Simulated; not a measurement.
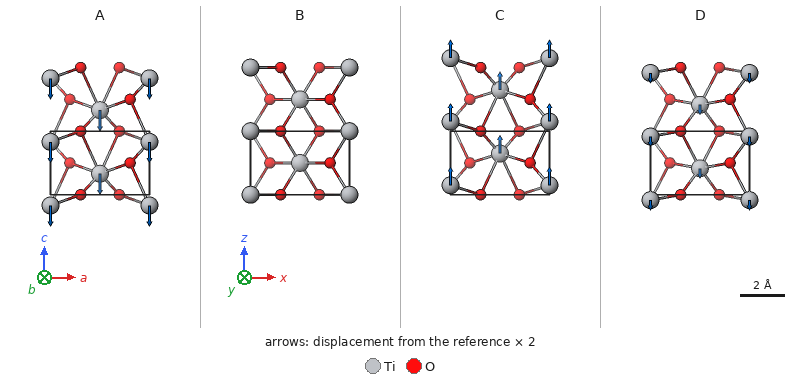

A crystal of TiO2 (P4_2/mnm): the whole Ti sublattice is shifted rigidly, along Cartesian [0 0 1], all else fixed. The picture is a ball-and-stick view of the cell of the calculation, repeated 1 × 1 × 2 with one cell outlined, seen along the b axis. Blue arrows: displacements from the reference.

Level of theory: DFT r2SCAN, scalar-relativistic, plane waves, PAW. Settings: plane-wave cutoff 500 eV; k-point mesh 6 × 6 × 10; occupations gaussian; smearing width 0.05 eV; no spin polarisation. Energies (free energies at the smearing named) are counted from the relaxed crystal.

**Order these geometries by energy, lowest first.**

Lowest first: B (the displacement 0.00 Å, 0.00 eV/cell), D (the displacement −0.25 Å, 0.22 eV/cell), C (the displacement 0.4375 Å, 1.63 eV/cell), A (the displacement −0.50 Å, 2.59 eV/cell). Over the whole scan: of the computed points the lowest is at the displacement 0.00 Å, 0.00 eV/cell. The well is symmetric. At the highest point the shortest interatomic distance is 1.60 Å, against 1.95 Å in the reference. The distortion takes the space group from P4_2/mnm to P4_2nm.

Timing: 9 of the runs behind this (r2SCAN single point; inputs of 6 atoms) took 28 to 54 s of wall time each (median 40 s), on one thread of Intel Xeon at 2.5 GHz (Skylake/Cascade Lake). The hosts were shared, so the times are rough. The program was a development build.
